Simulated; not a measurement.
## PtS2: one change and its effect

System: PtS2 (P-3m1, 3 atoms in the cell).
Method of the first run: DFT PBEsol, scalar-relativistic, plane waves, PAW, no spin polarisation.

The structure derives from an entry of the Crystallography Open Database. Text and figures count atoms from 1; the logs count them from 0 in places.

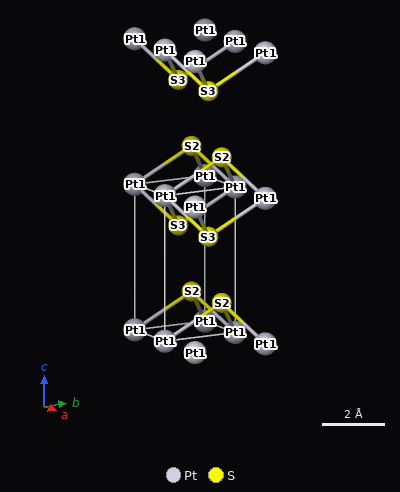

The input geometry (ball-and-stick view of the cell of the calculation, repeated 2 × 1 × 2, seen slightly off an axis; atoms are numbered from 1 in the order of the input). An atom can appear more than once, as a periodic image. Near neighbours in the periodic cell (some may lie outside the picture): Pt has 6 S at 2.28 Å; S has 3 Pt at 2.28 Å.

### Input, the first run
```yaml
crystal:
  lattice:
    - [3.366039502, 0.0, 0.0]
    - [-1.683019751, 2.9150757189, 0.0]
    - [0.0, 0.0, 4.78686]
  atoms:
    - { symbol: Pt, position: [0.0, 0.0, 0.0] }
    - { symbol: S, position: [0.3333333333, 0.6666666667, 0.25] }
    - { symbol: S, position: [0.6666666667, 0.3333333333, 0.75] }
basis:
  ecutwfc: 420
kpoints:
  mp_grid: { grid: [12, 12, 8] }
hamiltonian:
  xc: pbesol
scf:
  occupations: { method: gaussian, width: 0.05 }
output:
  forces: true
  stress: true
  eigenvalues: true
```

Command:
```bash
dft run input.yaml --threads 1 --pin off --max-ram 2560MiB --backend cpu --events-out ev --progress --plain --runs-dir out
```

Hardware: 1 thread of Arm Neoverse V1, 24 GiB of memory available, shared host.

### Output, shortened to warnings, some set-up lines, iterations and results (the first run)
```
Basis set: ecut = 420 eV, 915 PW (Γ), exchange–correlation on 48×48×64 points (8 copies of the dense FFT grid, shifted against one another)
Symmetry: 12 space group operations
k-points: 131 of 1152
Initial density: superposition of atomic densities (neutral atoms: chi_scale 0, normalization atom), corrected by the library's trained network
[...]
SCF iter   1: F=—  HF=-14154.351680 eV  |F-HF|=—  |Δ(HF+E_count)|=         —  Δρ=4.29e-3  dr2=9.12e-3  ethr=1.77e-3  ⟨swp⟩=5.5  Hψ=12646  notcnv=0
SCF iter   2: F=—  HF=-14154.350887 eV  |F-HF|=—  |Δ(HF+E_count)|=   7.93e-4  Δρ=2.47e-3  dr2=3.26e-3  ethr=3.04e-5  ⟨swp⟩=1.6  Hψ=3767  notcnv=0
SCF iter   3: F=—  HF=-14154.350560 eV  |F-HF|=—  |Δ(HF+E_count)|=   3.26e-4  Δρ=4.23e-4  dr2=6.02e-5  ethr=1.09e-5  ⟨swp⟩=2.0  Hψ=3754  notcnv=0
SCF iter   4: F=—  HF=-14154.350580 eV  |F-HF|=—  |Δ(HF+E_count)|=   1.97e-5  Δρ=8.86e-5  dr2=4.87e-6  ethr=2.01e-7  ⟨swp⟩=2.0  Hψ=3844  notcnv=0
SCF iter   5: F=—  HF=-14154.350580 eV  |F-HF|=—  |Δ(HF+E_count)|=   4.38e-7  Δρ=3.01e-5  dr2=5.51e-7  ethr=1.62e-8  ⟨swp⟩=2.6  Hψ=3797  notcnv=0
SCF iter   6: F=-14154.350580 eV  HF=-14154.350580 eV  |F-HF|=4.12e-9  |Δ(HF+E_count)|=   5.77e-8  Δρ=6.71e-6  dr2=2.20e-8  ethr=3.33e-10  ⟨swp⟩=6.2  Hψ=11124  notcnv=0
SCF 1 converged in 6 iterations: F = -14154.350580 eV  dr2 = 2.20e-8
SCF converged after 6 iterations
Free energy (F): -14154.350580 eV
Harris-Foulkes:  -14154.350580 eV  (|F-HF|=4.12e-9)
Internal energy: -14154.350580 eV  (E = F + TS)
E sigma→0 (E₀):  -14154.350580 eV
Fermi energy:    14.433156 eV
--- Per-component energies (eV) ---
  E_band       = -249.693856
  E_kinetic    = 863.470782
  E_local      = -2818.196064  (includes V_loc(G=0)·N_el)
  E_nonlocal   = 259.095955
  E_hartree    = 1115.663839
  E_xc         = -457.637294
  E_vxc        = -483.832926  (∫ρ·V_xc dr)
  E_paw        = -10484.889417  (= ΣΔE_a)
  E_vpaw       = -301.556872  (= ΣTr[D̂ρ^β])
  E_aug_tail   = 0.000192  (compensation charges beyond the density's cutoff)
  E_ewald      = -2632.269453
  E_core_change = 0.410880  (= ΣΔE_core)
  E_smearing   = -0.000000  (= −TS)
  E_closure    = 0.000000  (closes the sum)
  Σ components = -14154.350580   (vs F -14154.350580, Δ=0.00e0)
--- Forces (eV/Å), atoms counted from 1 ---
  atom   1  Pt     0.00000000     0.00000000     0.00000000
  atom   2  S      0.00000000    -0.00000000     1.80699003
  atom   3  S     -0.00000000     0.00000000    -1.80699003
  max |Σ_I F_I| component: 9.25e-18 eV/Å
--- Stress (GPa, compression-positive) ---
       32.363711      -0.000000       0.000000
       -0.000000      32.363711      -0.000000
        0.000000       0.000000      17.772655
  P = ⅓ Tr σ = 27.5000 GPa (275.000 kbar)
```

The second run used a changed input.

### The two runs side by side

```csv
quantity,the first run,the second run
outcome,converged,converged
free energy per atom (eV),−4718.1169,−4718.2023
gap on the mesh (eV),0.57,0.66
pressure (GPa),27.50,13.22
volume per atom (Å³),15.66,16.89
largest force (eV/Å),1.807,0.340
SCF iterations,6,6
irreducible k-points,131,131
plane waves at Γ,915,977
wall time (shared host),6.3 s,6.6 s
```

What was changed in the input?

The change (lines with − go, lines with + come):
```diff
-    - [0.0, 0.0, 4.78686]
+    - [0.0, 0.0, 5.16477]
```

With the same functional and potentials, the second run lies 85.5 meV per atom lower. The gap on the mesh goes from 0.57 to 0.66 eV. The pressure goes from 27.50 to 13.22 GPa. The largest force goes from 1.807 to 0.340 eV/Å. The volume per atom goes from 15.66 to 16.89 Å³. The number of SCF iterations is the same. The plane waves at Γ go from 915 to 977.

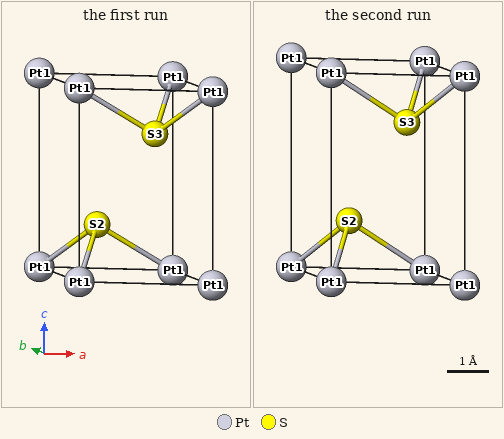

The two input geometries at one scale (ball-and-stick view of the cell of the calculation, seen slightly off an axis). The atoms keep their places relative to the cell (all moves are under 0.005 Å). The drawn cell changes as follows: a = b stay at 3.366 Å, c 4.787 → 5.165 Å (+7.9 %); the volume changes by +7.9 %. Among the contacts that change: Pt1–S2 2.282 → 2.333 Å.

### Output, shortened to warnings, some set-up lines, iterations and results (the second run)
```
Basis set: ecut = 420 eV, 977 PW (Γ), exchange–correlation on 48×48×72 points (8 copies of the dense FFT grid, shifted against one another)
Symmetry: 12 space group operations
k-points: 131 of 1152
Initial density: superposition of atomic densities (neutral atoms: chi_scale 0, normalization atom), corrected by the library's trained network
[...]
SCF iter   1: F=—  HF=-14154.607498 eV  |F-HF|=—  |Δ(HF+E_count)|=         —  Δρ=3.62e-3  dr2=8.69e-3  ethr=1.77e-3  ⟨swp⟩=5.2  Hψ=12287  notcnv=0
SCF iter   2: F=—  HF=-14154.607302 eV  |F-HF|=—  |Δ(HF+E_count)|=   1.96e-4  Δρ=2.13e-3  dr2=3.17e-3  ethr=2.90e-5  ⟨swp⟩=1.5  Hψ=3643  notcnv=0
SCF iter   3: F=—  HF=-14154.607011 eV  |F-HF|=—  |Δ(HF+E_count)|=   2.92e-4  Δρ=3.77e-4  dr2=5.68e-5  ethr=1.06e-5  ⟨swp⟩=2.1  Hψ=3562  notcnv=0
SCF iter   4: F=—  HF=-14154.607020 eV  |F-HF|=—  |Δ(HF+E_count)|=   9.64e-6  Δρ=7.38e-5  dr2=2.57e-6  ethr=1.89e-7  ⟨swp⟩=2.0  Hψ=3845  notcnv=0
SCF iter   5: F=—  HF=-14154.607021 eV  |F-HF|=—  |Δ(HF+E_count)|=   7.48e-7  Δρ=1.81e-5  dr2=2.07e-7  ethr=8.56e-9  ⟨swp⟩=2.2  Hψ=3915  notcnv=0
SCF iter   6: F=-14154.607021 eV  HF=-14154.607021 eV  |F-HF|=3.32e-9  |Δ(HF+E_count)|=   8.89e-8  Δρ=4.52e-6  dr2=1.18e-8  ethr=3.33e-10  ⟨swp⟩=5.0  Hψ=10418  notcnv=0
SCF 1 converged in 6 iterations: F = -14154.607021 eV  dr2 = 1.18e-8
SCF converged after 6 iterations
Free energy (F): -14154.607021 eV
Harris-Foulkes:  -14154.607021 eV  (|F-HF|=3.32e-9)
Internal energy: -14154.607021 eV  (E = F + TS)
E sigma→0 (E₀):  -14154.607021 eV
Fermi energy:    12.674299 eV
--- Per-component energies (eV) ---
  E_band       = -284.478859
  E_kinetic    = 857.012307
  E_local      = -3023.455105  (includes V_loc(G=0)·N_el)
  E_nonlocal   = 259.199052
  E_hartree    = 1202.177529
  E_xc         = -455.131438
  E_vxc        = -480.534301  (∫ρ·V_xc dr)
  E_paw        = -10484.521679  (= ΣΔE_a)
  E_vpaw       = -301.054891  (= ΣTr[D̂ρ^β])
  E_aug_tail   = 0.000181  (compensation charges beyond the density's cutoff)
  E_ewald      = -2510.298749
  E_core_change = 0.410880  (= ΣΔE_core)
  E_smearing   = -0.000000  (= −TS)
  E_closure    = -0.000000  (closes the sum)
  Σ components = -14154.607021   (vs F -14154.607021, Δ=0.00e0)
--- Forces (eV/Å), atoms counted from 1 ---
  atom   1  Pt     0.00000000    -0.00000000     0.00000000
  atom   2  S      0.00000000    -0.00000000     0.33979630
  atom   3  S     -0.00000000     0.00000000    -0.33979630
  max |Σ_I F_I| component: 2.31e-18 eV/Å
--- Stress (GPa, compression-positive) ---
       17.455925      -0.000000       0.000000
       -0.000000      17.455925       0.000000
        0.000000       0.000000       4.741399
  P = ⅓ Tr σ = 13.2177 GPa (132.177 kbar)
```

For both runs: Spin–orbit coupling is left out, which matters for Pt. For the first run: The cell is under a pressure of 28 GPa at this level, so it is not at its volume of zero pressure.
